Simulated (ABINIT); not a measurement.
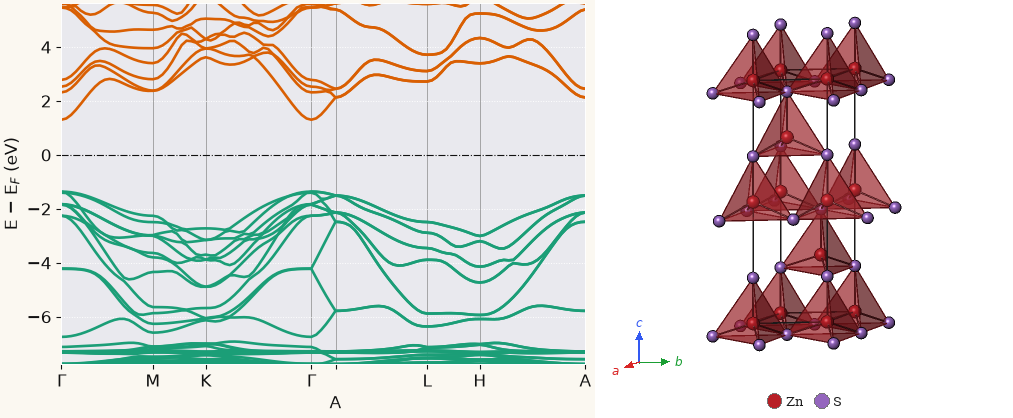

Band structure, beside the structure. Energies are counted from the Fermi level. The path runs straight from each named point to the next.

System: ZnS, space group P6_3mc, 8 atoms in the cell.

```cif
data_structure
_symmetry_space_group_name_H-M 'P 1'
_symmetry_Int_Tables_number 1
_cell_length_a 3.8227
_cell_length_b 3.8227
_cell_length_c 12.5200
_cell_angle_alpha 90.000
_cell_angle_beta 90.000
_cell_angle_gamma 120.000
_cell_volume 158.44
loop_
_atom_site_label
_atom_site_type_symbol
_atom_site_fract_x
_atom_site_fract_y
_atom_site_fract_z
_atom_site_occupancy
Zn1 Zn 0.66667 0.33333 0.75000 1
Zn2 Zn 0.33333 0.66667 0.25000 1
Zn3 Zn 0.00000 0.00000 0.50000 1
Zn4 Zn 0.00000 0.00000 0.00000 1
S1 S 0.66667 0.33333 0.93750 1
S2 S 0.33333 0.66667 0.43750 1
S3 S 0.00000 0.00000 0.68750 1
S4 S 0.00000 0.00000 0.18750 1
```

Computed with ABINIT 10.8.3 (patched build): r2SCAN, JTH PAW PBE v2.0, no spin polarisation, no spin-orbit coupling, 7×7×3 k mesh, 707 eV cutoff.

**Metal, semiconductor or insulator, and what is the gap?**

The bands leave a gap. The gap along this path is 2.67 eV and direct: both edges lie at Γ.

**How much do the top valence band and the lowest conduction band disperse along the path?**

The top valence band spans 1.6 eV and the lowest conduction band 2.4 eV.

**How many bands meet at the valence-band top?**

Two bands meet at the valence-band top at Γ: it is doubly degenerate (spin aside). The next level lies only 0.04 eV lower.

The PAW data sets were made with another functional. LDA, GGA and most meta-GGA functionals understate gaps.

The r2SCAN band structure behind this (8 atoms in its input) needed 34 min of wall time on 4 MPI ranks of Arm Neoverse V1. Launch command: `mpirun --bind-to none -np 4 abinit run.abi > log 2>&1`. The host was shared, so the time is rough.
